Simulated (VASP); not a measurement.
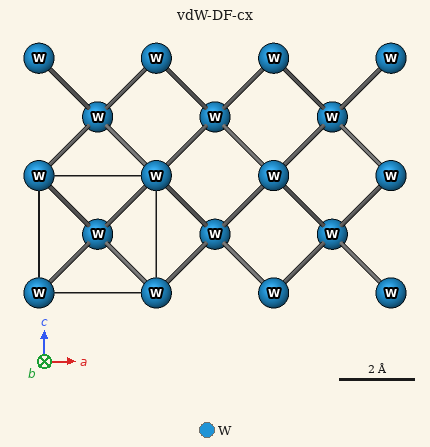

Solid W (set up in Im-3m), relaxed (cell and atoms) with several functionals. The picture shows the result with vdW-DF-cx. The picture is a ball-and-stick view of the conventional cell (2 times the calculation's cell), repeated 3 × 1 × 2 with one cell outlined, seen along the b axis. Lengths and directions refer to the drawn axes.

Computed with VASP 6.6.1: VASP PAW PBE potentials, recommended; VASP PAW LDA potentials, recommended (each functional with its own set). Settings: plane-wave cutoff 600 eV; k-point mesh 12 × 12 × 12; occupations fermi-dirac; smearing width 0.05 eV; no spin polarisation.

```tsv
functional	volume (Å³/atom)	a (Å)
vdW-DF-cx	15.797	3.161
revPBE	16.321	3.196
AM05	15.652	3.152
r2SCAN	15.985	3.174
RPBE	16.378	3.200
SCAN	15.659	3.152
optB88-vdW	16.153	3.185
PBEsol	15.733	3.157
PBE	16.178	3.187
PW91	16.248	3.191
LDA	?	?
BLYP	16.773	3.225
rev-vdW-DF2	15.958	3.172
```

One row is withheld. What does the calculation give there?

Answer. With LDA the volume is the smallest of the series, below AM05 (15.652). The calculation gives 15.489 Å³/atom (a = 3.141 Å). In order of volume: LDA < AM05 ≈ SCAN < PBEsol < vdW-DF-cx < rev-vdW-DF2 < r2SCAN < optB88-vdW < PBE < PW91 < revPBE < RPBE < BLYP; the spread is 8.3 %.

Time and hardware: 13 timed runs behind this took 14 s to 2.3 min of wall time each (median 20 s), on one MPI rank of Intel Xeon Platinum 8488C (Sapphire Rapids). Of these: PBEsol cell relaxation, 14 s; AM05 cell relaxation, 18 s; revPBE cell relaxation, 20 s; rev-vdW-DF2 cell relaxation, 45 s; BLYP cell relaxation, 73 s; SCAN cell relaxation, 2.3 min. This isn't a like-for-like benchmark. The hosts were shared with other jobs.
